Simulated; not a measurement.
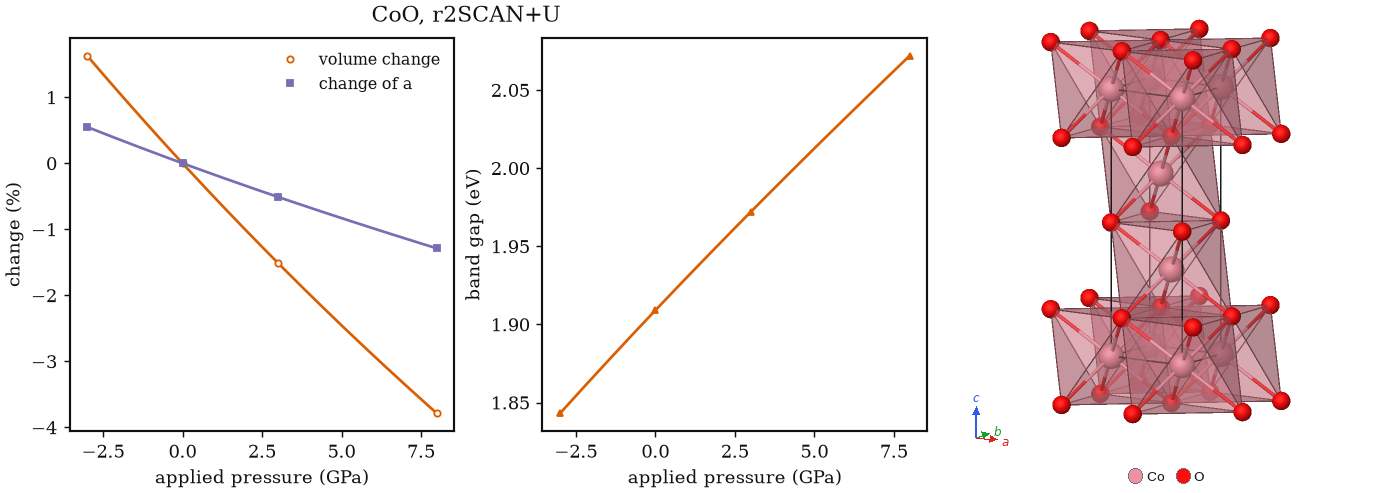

The figure shows the volume change, band gap and change of a against applied pressure for CoO, space group R-3m (No. 166). The conventional cell is drawn beside the plot.

Cell as given: a = 3.014 Å, b = 3.014 Å, c = 3.014 Å, α = 60.70°, β = 60.70°, γ = 60.70°; 2 atoms.

Computed with an electronic-structure code: volume, enthalpy and cell of a crystal along a series of hydrostatic pressures at zero temperature, keeping its symmetry; changes are against the given cell; the k mesh follows the cell and the gap; plane waves with PAW datasets, Γ-centred k mesh. Level: r2SCAN+U, collinear spin. Hubbard U_eff: Co d 3.32 eV. The state reached is ferromagnetic.

- wave cutoff: 500 eV
- occupations: Gaussian
- k mesh at zero pressure: 12×12×12
- smearing width at zero pressure: 0.02 eV

The change of b equals the change of a; the change of c equals the change of a.

**Read off the course of the volume change.**

It falls from 1.63 % at applied pressure −3 GPa to −3.79 % at 8 GPa.

**Does the gap close anywhere in the range?**

It stays open and runs from 1.843 eV at applied pressure −3 GPa to 2.072 eV at 8 GPa.

Keep in mind: another magnetic order may lie lower; state may not be the lowest.

The computed values:

| applied pressure (GPa) | volume change (%) | band gap (eV) | change of a (%) |
| --- | --- | --- | --- |
| −3 | 1.63 | 1.843 | 0.55 |
| 0 | 0.00 | 1.909 | 0.00 |
| 3 | −1.51 | 1.972 | −0.51 |
| 8 | −3.79 | 2.072 | −1.29 |

Time and hardware: 4 timed runs behind this (inputs of 2 atoms) took 80 s to 2.6 min of wall time each, on one thread of AMD EPYC 7R43 (Zen 3) or Intel Xeon Platinum 8375C (Ice Lake). Among them: r2SCAN+U cell relaxation, 80 s. Launch command: `dft run input.yaml --threads 1 --pin off --max-ram 2560MiB --backend cpu --events-out ev --progress --plain --runs-dir out`. The hosts were shared, so the times are rough. The program was a development build.
